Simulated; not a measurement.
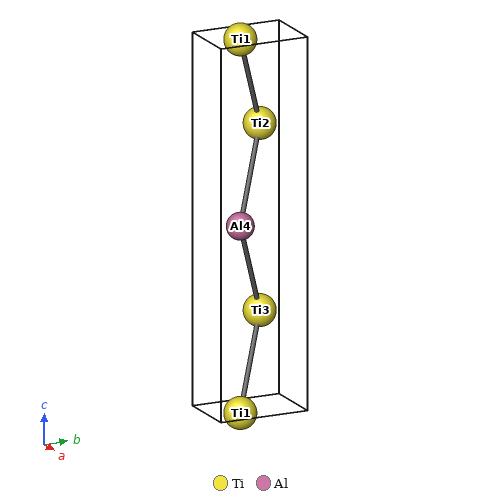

The system is Ti3Al (P-6m2, No. 187; 4 atoms in the cell); the picture shows the reference structure. The energy is mapped over volume and the cell's shape. First axis: volume per atom. Second axis: c/a of the conventional cell. Nothing is relaxed (fractional coordinates fixed). The grid has 7 × 7 points. Points are written as (first, second). Energies: meV/atom, counted from the lowest grid point. Level of theory: DFT PBE, scalar-relativistic, plane waves, PAW. Settings: cutoff 520 eV, k-mesh 18×18×6 in the order of the run's cell vectors, gaussian smearing 0.15 eV, no spin polarisation.

Its coordinates:

```
CELL_PARAMETERS angstrom
2.92974 0.00000 0.00000
-1.46487 2.53723 0.00000
0.00000 0.00000 9.23153
ATOMIC_POSITIONS crystal
Ti 0.66667 0.33333 0.00000
Ti 0.33333 0.66667 0.75046
Ti 0.33333 0.66667 0.24954
Al 0.66667 0.33333 0.50000
```

Range: volume per atom from 15.78 to 18.53 Å³; c/a of the conventional cell from 2.627 to 3.780.

### Predict the map.

The lowest grid point is at (17.16 Å³, 3.151). It is the only kind of minimum in the scanned range. The highest grid point, (15.78 Å³, 2.627), lies 229 meV/atom above the lowest. Round the minimum the two coordinates are weakly coupled (coupling 0.06 in units of the two stiffnesses).

| c/a of the conventional cell ↓, volume per atom → | 15.78 | 16.24 | 16.70 | 17.16 | 17.61 | 18.07 | 18.53 |
| --- | --- | --- | --- | --- | --- | --- | --- |
| 3.780 | 188 | 164 | 151 | 146 | 149 | 159 | 175 |
| 3.557 | 111 | 88 | 75 | 71 | 75 | 86 | 104 |
| 3.348 | 59 | 36 | 23 | 19 | 23 | 35 | 53 |
| 3.151 | 43 | 18 | 4 | 0 | 4 | 15 | 33 |
| 2.966 | 70 | 43 | 27 | 21 | 23 | 33 | 49 |
| 2.791 | 137 | 107 | 89 | 80 | 80 | 87 | 101 |
| 2.627 | 229 | 196 | 175 | 164 | 161 | 165 | 176 |

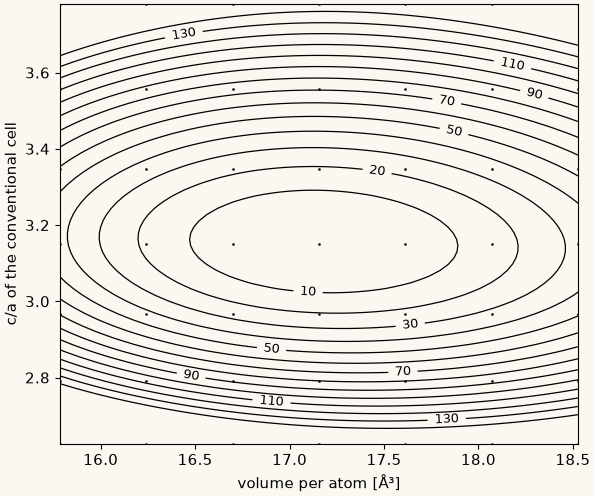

Drawn: contour lines labelled in meV/atom (none above 140), dots at the grid points. Between grid points the surface is interpolated.

Time for the 49 points that were run: 24 min on 2 threads of Arm Neoverse N1, with other jobs on the host.

PAW datasets: the set soft_1.
